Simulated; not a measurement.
## EuPtAs: density-of-states calculation (part 3 of 3)

Continued. System: EuPtAs (I4₁md, 6 atoms in the cell). Method: DFT PBE, spin-orbit coupling, plane waves, PAW; cutoff 420 eV, 10×10×10 k-mesh, Gaussian smearing of 0.05 eV. The structure derives from a Materials Project entry.

Geometry of the input (Å; fractional positions):
```
-2.1143  2.1143  7.5569
2.1143  -2.1143  7.5569
2.1143  2.1143  -7.5569
As 0.0811  0.0811  -0.0000
As 0.8311  0.3311  0.5000
Eu 0.4997  0.4997  0.0000
Eu 0.2497  0.7497  0.5000
Pt 0.6663  0.1663  0.5000
Pt 0.9163  0.9163  0.0000
```

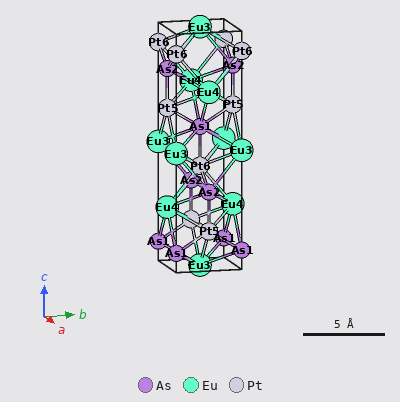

Figure 1. The structure as given in the input (ball-and-stick view of the cell 2 times as large as that of the calculation, set on its symmetry axes, seen slightly off an axis; atoms are numbered from 1 in the order of the input). An atom can appear more than once, as a periodic image.

The program's output, continued:
```
  k-point 139: bands = ["-83.8625", "-83.8625", "-83.8387", "-83.8387", "-49.2153", "-49.2153", "-49.2077", "-49.2077", "-34.3507", "-34.3507", "-34.3503", "-34.3503", "-34.1957", "-34.1957", "-34.1736", "-34.1736", "-26.9169", "-26.9169", "-23.9411", "-23.9411", "-21.7431", "-21.7431", "-21.7428", "-21.7428", "-21.7230", "-21.7230", "-21.7200", "-21.7200", "-21.0223", "-21.0223", "-21.0222", "-21.0222", "-21.0027", "-21.0027", "-21.0008", "-21.0008", "-20.9942", "-20.9942", "-20.9913", "-20.9913", "-7.8687", "-7.8687", "-7.1809", "-7.1809", "-4.5105", "-4.5105", "-3.4945", "-3.4945", "-2.9169", "-2.9169", "-2.3902", "-2.3902", "2.6604", "2.6604", "2.6864", "2.6864", "8.5247", "8.5247", "8.5711", "8.5711", "9.4017", "9.4017", "9.4051", "9.4051", "10.2841", "10.2841", "10.3363", "10.3363", "11.1794", "11.1794", "11.2122", "11.2122", "11.4227", "11.4227", "11.4599", "11.4599", "12.2555", "12.2555", "12.3552", "12.3552", "12.7259", "12.7259", "12.9559", "12.9559", "13.7138", "13.7138", "13.7800", "13.7800", "13.8954", "13.8954", "14.0177", "14.0177", "14.0857", "14.0857", "14.1421", "14.1421", "14.2653", "14.2653", "14.7175", "14.7175", "14.8245", "14.8245", "15.5468", "15.5468", "15.8838", "15.8838", "16.8569", "16.8569", "17.2275", "17.2275", "17.8938", "17.8938", "18.1339", "18.1339", "18.2952", "18.2952", "18.3144", "18.3144", "18.4126", "18.4126"]
Bands: 126, of which v1, the nominal top of the filled ones, is band 100 counted from 1 (99 counted from 0)
Projection manifold: j_resolved (fully-relativistic pseudo-atomic orbitals)
Initial density: handed on by an earlier stage of this run
Starting moments: Σ|m| = 14 μB on 2 of 6 sites; this step starts from the density that it was given
iter 1 solved again at ethr=1.95e-6 eV; its pass at ethr=3.10e-3 eV (dr2=1.95e-3 eV) is discarded
SCF iter   1: F=—  HF=-52385.885429 eV  |F-HF|=—  |Δ(HF+E_count)|=         —  Δρ=5.84e-6  dr2=6.39e-8  dr2_m=1.06e-8  ethr=1.95e-6  |M|=1.34e1 ∫|m|=1.37e1 μB  |m|>n=0.0e0 m-floor=0.0e0 τ_xc=2.7e-3 mc-row=0.0e0  β_m=0.30  ⟨swp⟩=3.2  Hψ=131522  notcnv=0
eigensolver tolerance schedule: the retry pair's looser diagonalisation over-reported the residual by 30526.95 of it (diagonalisation noise at an unbounded share of the residual, at the tolerance the schedule requests for it); recorded, not acted on — ethr = c·dr2/N_el stays at c = 1.0e-1
preconditioner: auto → Kerker (q_TF=auto, 2.595 Å⁻¹)  [metal: Δε(μ)=0.001 eV  Ē_g=9.495 eV  σ=0.050 eV  W_gap=0.02  n_scr=42 (ndim 8)  ℏωp=24.7 eV  f_vac=0.000  D(μ)=7.71/eV (n_scr^D=62)]
spin=Noncollinear: Kerker preconditioning applied to the charge; magnetization (m_x, m_y, m_z) channels mix plain (no charge-response kernel on spin).
SCF iter   2: F=—  HF=-52385.885571 eV  |F-HF|=—  |Δ(HF+E_count)|=   1.42e-4  Δρ=1.29e-5  dr2=2.07e-7  dr2_m=4.54e-8  ethr=6.39e-11  |M|=1.34e1 ∫|m|=1.37e1 μB  |m|>n=0.0e0 m-floor=0.0e0 τ_xc=2.7e-3 mc-row=0.0e0  β_m=0.30  ⟨swp⟩=18.7  Hψ=220968  notcnv=0
SCF iter   3: F=-52385.885571 eV  HF=-52385.885571 eV  |F-HF|=4.15e-10  |Δ(HF+E_count)|=   1.22e-8  Δρ=2.37e-6  dr2=9.28e-9  dr2_m=2.85e-10  ethr=6.39e-11  |M|=1.34e1 ∫|m|=1.37e1 μB  |m|>n=0.0e0 m-floor=0.0e0 τ_xc=2.7e-3 mc-row=0.0e0  ⟨swp⟩=7.4  Hψ=115529  notcnv=0
SCF 2 converged in 3 iterations: F = -52385.885571 eV  dr2 = 9.28e-9
SCF converged after 19 iterations (16 of them on 120 bands)
Magnetization: |M| = 13.3611 μB,  M = (-0.0000, +0.0000, +13.3611) μB
Absolute magnetization: 13.7210 μB (∫|m|, with the PAW one-centre terms)
  site 0: m = (-0.0000, -0.0000, -0.0332) μB, |m| = 0.0332 μB  (R = 1.02 Å)
  site 1: m = (-0.0000, -0.0000, -0.0332) μB, |m| = 0.0332 μB  (R = 1.02 Å)
  site 2: m = (+0.0000, -0.0000, +6.6081) μB, |m| = 6.6081 μB  (R = 1.33 Å)
  site 3: m = (-0.0000, -0.0000, +6.6081) μB, |m| = 6.6081 μB  (R = 1.33 Å)
  site 4: m = (-0.0000, +0.0000, -0.0418) μB, |m| = 0.0418 μB  (R = 1.02 Å)
  site 5: m = (-0.0000, -0.0000, -0.0418) μB, |m| = 0.0418 μB  (R = 1.02 Å)
Free energy (F): -52385.885571 eV
Harris-Foulkes:  -52385.885571 eV  (|F-HF|=4.15e-10)
Internal energy: -52385.875936 eV  (E = F + TS)
E sigma→0 (E₀):  -52385.880753 eV
Entropy (-TS):   -0.009635 eV (-1.606 meV/atom)
Fermi energy:    14.291776 eV
--- Per-component energies (eV) ---
  E_band       = -854.456312
  E_kinetic    = 2197.824371
  E_local      = -10981.370707  (includes V_loc(G=0)·N_el)
  E_nonlocal   = -34.309651
  E_hartree    = 4842.660814
  E_xc         = -1043.848211
  E_vxc        = -1179.810497  (∫ρ·V_xc dr)
  E_paw        = -35419.465232  (= ΣΔE_a)
  E_vpaw       = -542.113012  (= ΣTr[D̂ρ^β])
  E_aug_tail   = 0.000322  (compensation charges beyond the density's cutoff)
  E_ewald      = -11947.367642
  E_smearing   = -0.009635  (= −TS)
  E_closure    = -0.000000  (closes the sum)
  Σ components = -52385.885571   (vs F -52385.885571, Δ=0.00e0)
--- Forces (eV/Å), atoms counted from 1 ---
  atom   1  As    -0.00000000     0.00000000     0.00132090
  atom   2  As     0.00000000    -0.00000000     0.00132090
  atom   3  Eu    -0.00000000     0.00000000    -0.00568477
  atom   4  Eu     0.00000000    -0.00000000    -0.00568477
  atom   5  Pt     0.00000000     0.00000000     0.00436886
  atom   6  Pt     0.00000000    -0.00000000     0.00436886
  max |Σ_I F_I| component: 9.97e-6 eV/Å
--- Stress (GPa, compression-positive) ---
       -0.476435      -0.000000      -0.000000
       -0.000000      -0.476435       0.000000
       -0.000000       0.000000      -0.472376
  P = ⅓ Tr σ = -0.4751 GPa (-4.751 kbar)
--- Band table (eV; the first three rows and the last of 140) ---
  k-point 0: bands = ["-83.8625", "-83.8625", "-83.8388", "-83.8387", "-49.2154", "-49.2152", "-49.2078", "-49.2076", "-34.3514", "-34.3510", "-34.3500", "-34.3497", "-34.1959", "-34.1954", "-34.1737", "-34.1734", "-26.9198", "-26.9140", "-23.9452", "-23.9370", "-21.7442", "-21.7440", "-21.7421", "-21.7418", "-21.7233", "-21.7228", "-21.7204", "-21.7198", "-21.0227", "-21.0224", "-21.0221", "-21.0221", "-21.0029", "-21.0026", "-21.0010", "-21.0006", "-20.9944", "-20.9940", "-20.9918", "-20.9910", "-7.8778", "-7.8596", "-7.2196", "-7.1418", "-4.5146", "-4.5064", "-3.5428", "-3.4413", "-3.0302", "-2.7917", "-2.3952", "-2.3856", "2.2049", "2.2107", "3.1908", "3.2214", "8.1882", "8.2861", "8.7814", "8.7928", "9.4576", "9.4637", "9.5200", "9.5216", "10.1697", "10.2342", "10.2430", "10.2749", "10.8951", "10.9294", "11.0562", "11.0818", "11.2296", "11.2425", "11.3304", "11.3553", "11.6086", "11.6782", "13.0912", "13.1508", "13.2935", "13.4320", "13.5640", "13.6931", "13.7628", "13.7956", "13.8352", "13.8512", "13.9257", "13.9320", "13.9935", "14.0406", "14.0883", "14.1282", "14.1826", "14.3023", "14.3962", "14.5102", "14.5796", "14.6345", "14.6464", "14.6957", "14.9451", "14.9505", "15.6268", "15.8801", "15.9885", "16.3133", "17.7675", "17.8127", "18.0281", "18.0470", "18.0613", "18.1102", "18.1666", "18.1908", "18.2056", "18.2774", "18.3507", "18.3769", "18.4403", "18.5175", "18.5517", "18.5924", "18.6141", "18.6228"]
  k-point 1: bands = ["-83.8625", "-83.8625", "-83.8388", "-83.8387", "-49.2154", "-49.2152", "-49.2078", "-49.2077", "-34.3516", "-34.3510", "-34.3501", "-34.3498", "-34.1960", "-34.1956", "-34.1739", "-34.1736", "-26.9188", "-26.9134", "-23.9438", "-23.9363", "-21.7444", "-21.7440", "-21.7423", "-21.7419", "-21.7232", "-21.7228", "-21.7204", "-21.7198", "-21.0229", "-21.0223", "-21.0223", "-21.0220", "-21.0030", "-21.0027", "-21.0011", "-21.0007", "-20.9943", "-20.9940", "-20.9917", "-20.9910", "-7.8835", "-7.8675", "-7.2179", "-7.1458", "-4.5293", "-4.5255", "-3.5472", "-3.4561", "-3.0169", "-2.7970", "-2.4164", "-2.4160", "2.3217", "2.3405", "3.2091", "3.2390", "8.2996", "8.3978", "8.8045", "8.8590", "9.3423", "9.4035", "9.5168", "9.5558", "10.0643", "10.2025", "10.3046", "10.3596", "10.7917", "10.8609", "10.9758", "11.0797", "11.1154", "11.2953", "11.3406", "11.4494", "11.6310", "11.7008", "12.8606", "13.0038", "13.0935", "13.2986", "13.5249", "13.5551", "13.6946", "13.7489", "13.8276", "13.8373", "13.8817", "13.8952", "13.9522", "13.9949", "14.0130", "14.0484", "14.0826", "14.1347", "14.1672", "14.2050", "14.3285", "14.3753", "14.6863", "14.7432", "15.6511", "15.7443", "15.9343", "16.2065", "16.3194", "16.6558", "17.2130", "17.4829", "17.5686", "17.7570", "17.8924", "17.9512", "18.0170", "18.1429", "18.2501", "18.3123", "18.4053", "18.4260", "18.4611", "18.5257", "18.5855", "18.5972", "18.6430", "18.7073"]
  k-point 2: bands = ["-83.8625", "-83.8625", "-83.8388", "-83.8387", "-49.2154", "-49.2153", "-49.2079", "-49.2077", "-34.3518", "-34.3509", "-34.3505", "-34.3501", "-34.1963", "-34.1959", "-34.1742", "-34.1739", "-26.9163", "-26.9120", "-23.9404", "-23.9343", "-21.7446", "-21.7441", "-21.7429", "-21.7424", "-21.7231", "-21.7227", "-21.7202", "-21.7197", "-21.0232", "-21.0226", "-21.0223", "-21.0220", "-21.0030", "-21.0028", "-21.0011", "-21.0008", "-20.9942", "-20.9939", "-20.9915", "-20.9909", "-7.8975", "-7.8866", "-7.2135", "-7.1563", "-4.5700", "-4.5647", "-3.5567", "-3.4903", "-2.9833", "-2.8112", "-2.4834", "-2.4655", "2.6014", "2.6383", "3.2585", "3.2704", "8.4821", "8.5683", "8.8626", "8.9784", "9.2438", "9.3002", "9.6704", "9.7420", "9.9530", "10.1415", "10.1764", "10.4670", "10.6028", "10.6358", "11.0277", "11.0516", "11.0971", "11.2926", "11.3606", "11.5318", "11.6122", "11.8336", "12.4383", "12.5820", "12.7031", "12.8249", "13.1966", "13.3200", "13.4762", "13.5860", "13.6842", "13.7397", "13.7799", "13.8541", "13.8656", "13.8918", "13.9910", "14.0072", "14.0306", "14.0816", "14.1340", "14.1867", "14.2043", "14.2578", "14.6087", "14.7301", "16.1042", "16.3319", "16.3868", "16.5387", "16.6822", "16.8525", "17.1046", "17.2567", "17.3236", "17.4427", "17.5527", "17.7779", "18.1349", "18.1809", "18.3005", "18.3537", "18.4055", "18.4485", "18.5317", "18.5741", "18.5899", "18.6362", "18.6618", "18.7134"]
  k-point 139: bands = ["-83.8625", "-83.8625", "-83.8388", "-83.8388", "-49.2153", "-49.2153", "-49.2077", "-49.2077", "-34.3507", "-34.3507", "-34.3504", "-34.3504", "-34.1957", "-34.1957", "-34.1736", "-34.1736", "-26.9169", "-26.9169", "-23.9411", "-23.9411", "-21.7432", "-21.7432", "-21.7429", "-21.7429", "-21.7230", "-21.7230", "-21.7201", "-21.7201", "-21.0224", "-21.0224", "-21.0222", "-21.0222", "-21.0028", "-21.0028", "-21.0009", "-21.0009", "-20.9942", "-20.9942", "-20.9914", "-20.9914", "-7.8687", "-7.8687", "-7.1809", "-7.1809", "-4.5105", "-4.5105", "-3.4945", "-3.4945", "-2.9169", "-2.9169", "-2.3901", "-2.3901", "2.6604", "2.6604", "2.6864", "2.6864", "8.5247", "8.5247", "8.5710", "8.5710", "9.4017", "9.4017", "9.4051", "9.4051", "10.2841", "10.2841", "10.3363", "10.3363", "11.1794", "11.1794", "11.2122", "11.2122", "11.4227", "11.4227", "11.4599", "11.4599", "12.2555", "12.2555", "12.3552", "12.3552", "12.7259", "12.7259", "12.9559", "12.9559", "13.7138", "13.7138", "13.7800", "13.7800", "13.8954", "13.8954", "14.0177", "14.0177", "14.0857", "14.0857", "14.1422", "14.1422", "14.2653", "14.2653", "14.7175", "14.7175", "14.8244", "14.8244", "15.5468", "15.5468", "15.8838", "15.8838", "16.8569", "16.8569", "17.2275", "17.2275", "17.8939", "17.8939", "18.1339", "18.1339", "18.2952", "18.2952", "18.3144", "18.3144", "18.4126", "18.4126", "18.5343", "18.5343", "18.5981", "18.5981", "18.6390", "18.6390"]
--- Löwdin populations: 6 sites ---
  site symbol       q [e]
     0     As     15.1938
     1     As     15.1938
     2     Eu     16.9406
     3     Eu     16.9406
     4     Pt     17.6866
     5     Pt     17.6866
  spilling = 0.003580 (of n_electrons = 100.000000)
--- Occupation matrices: 2 shells (Löwdin-built; ε = 2.00e-2, provisional) ---
  Eu2 f_4F: site group C2v (mm2)
  Eu2 f_4F spinor Tr n = 6.7405  λ = 0.005 0.005 0.005 0.005 0.006 0.008 0.009 0.886 0.910 0.969 0.972 0.982 0.988 0.993  [7× yz2 0.14 E1/2(1.00) | x(x2-3y2) 0.56 E1/2(1.00) | xyz 0.66 E1/2(1.00) | 5× z3 0.20 E1/2(1.00)]
  Eu3 f_4F: site group C2v (mm2)
  Eu3 f_4F spinor Tr n = 6.7405  λ = 0.005 0.005 0.005 0.005 0.006 0.008 0.009 0.886 0.910 0.969 0.972 0.982 0.988 0.993  [7× xz2 0.14 E1/2(1.00) | y(3x2-y2) 0.56 E1/2(1.00) | xyz 0.66 E1/2(1.00) | 5× z3 0.20 E1/2(1.00)]
  Tr n, λ and their labels are of the run-group-symmetrised matrices; stabiliser: 8 of 16 elements of G0×{1,Θ} (closed), max defect 5.1e-15 at τ = 4.2e-3
```

File populations.tsv:
```
# site	symbol	l	j	q
# orbitals = lowdin
# n_electrons = 100.000000
# spilling = 0.003580
# projection_atom_Eu: [Kr 4d10] 4f7 5s2 5p6 5d0 6s2
0	As	0_4S	0.5	1.545274
0	As	1_4P	0.5	1.222017
0	As	1_4P	1.5	2.428225
0	As	2_3D	1.5	3.999347
0	As	2_3D	2.5	5.998945
1	As	0_4S	0.5	1.545274
1	As	1_4P	0.5	1.222017
1	As	1_4P	1.5	2.428225
1	As	2_3D	1.5	3.999347
1	As	2_3D	2.5	5.998945
2	Eu	0_5S	0.5	1.962114
2	Eu	0_6S	0.5	0.462825
2	Eu	1_5P	0.5	1.995482
2	Eu	1_5P	1.5	3.987323
2	Eu	2_5D	1.5	0.714008
2	Eu	2_5D	2.5	1.078378
2	Eu	3_4F	2.5	3.250936
2	Eu	3_4F	3.5	3.489547
3	Eu	0_5S	0.5	1.962114
3	Eu	0_6S	0.5	0.462825
3	Eu	1_5P	0.5	1.995482
3	Eu	1_5P	1.5	3.987323
3	Eu	2_5D	1.5	0.714008
3	Eu	2_5D	2.5	1.078378
3	Eu	3_4F	2.5	3.250936
3	Eu	3_4F	3.5	3.489547
4	Pt	0_5S	0.5	1.957973
4	Pt	0_6S	0.5	0.758426
4	Pt	1_5P	0.5	1.996667
4	Pt	1_5P	1.5	3.988615
4	Pt	2_5D	1.5	3.718479
4	Pt	2_5D	2.5	5.266426
5	Pt	0_5S	0.5	1.957973
5	Pt	0_6S	0.5	0.758426
5	Pt	1_5P	0.5	1.996667
5	Pt	1_5P	1.5	3.988615
5	Pt	2_5D	1.5	3.718479
5	Pt	2_5D	2.5	5.266426
```

Results in brief:

| quantity | value |
| --- | --- |
| outcome | converged |
| space group (tolerance 0.01 Å) | I4₁md (109) |
| electrons treated | 100 |
| free energy | −52385.8856 eV |
| Fermi energy | 14.292 eV |
| gap on the k-point mesh | none (metallic) |
| net moment of the cell | 13.36 μB |
| integrated absolute moment | 13.72 μB |
| pressure | −0.48 GPa |
| largest force (length of the vector) | 0.006 eV/Å |
| hardware | 4 threads of AMD EPYC (Zen 5), 32 GiB of memory available, shared host |
| wall time | 3.4 min (CPU time 13 min) |
| peak memory | 4.3 GiB |

Notes:

Warnings of the run: the SCF threshold is looser than advised for the printed stress.
